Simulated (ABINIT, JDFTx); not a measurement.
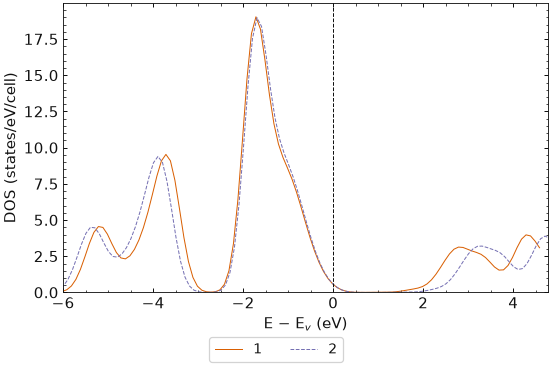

Total densities of states of wurtzite CuI, space group P6_3mc (No. 186), 4 atoms in the cell (a = 4.310 Å, c = 7.090 Å (hexagonal axes)), by two methods on the same cell. The DOS curves are built from the levels of the k mesh with Gaussians 0.55 eV wide, which also blur the band edges; ripples of that width can come from the mesh. Each is counted from its own valence-band top.

Q: Which curve is which? The methods: PBEsol (JDFTx), r2SCAN (ABINIT).

A: 1 is PBEsol (JDFTx); 2 is r2SCAN (ABINIT). PBEsol (JDFTx) gives a gap of 0.97 eV and r2SCAN (ABINIT) gives a gap of 1.56 eV.

Settings. PBEsol (JDFTx): PseudoDojo-SR-PBEsol-0.4.1-standard with smoothed tails, no spin polarisation, no spin-orbit coupling, 7×7×4 k mesh, 1252 eV cutoff, Fermi-Dirac smearing of 0.05 eV (JDFTx). r2SCAN (ABINIT): JTH PAW PBE v2.0, no spin polarisation, no spin-orbit coupling, 7×7×4 k mesh, 844 eV cutoff, Fermi-Dirac smearing of 0.05 eV (ABINIT).

Gaps are the smallest over all k points computed. The two runs differ in program as well. Spin-orbit coupling is left out, which matters for I. LDA, GGA and most meta-GGA functionals understate gaps. The usual form of CuI is zincblende. r2SCAN (ABINIT): the PAW data sets were made with another functional.

Wall-clock times with 4 atoms in the input: r2SCAN band structure in ABINIT, 5.8 min on 4 MPI ranks, on Intel Xeon 6975P-C (Granite Rapids). The times give a sense of scale. The hosts were shared with other jobs.
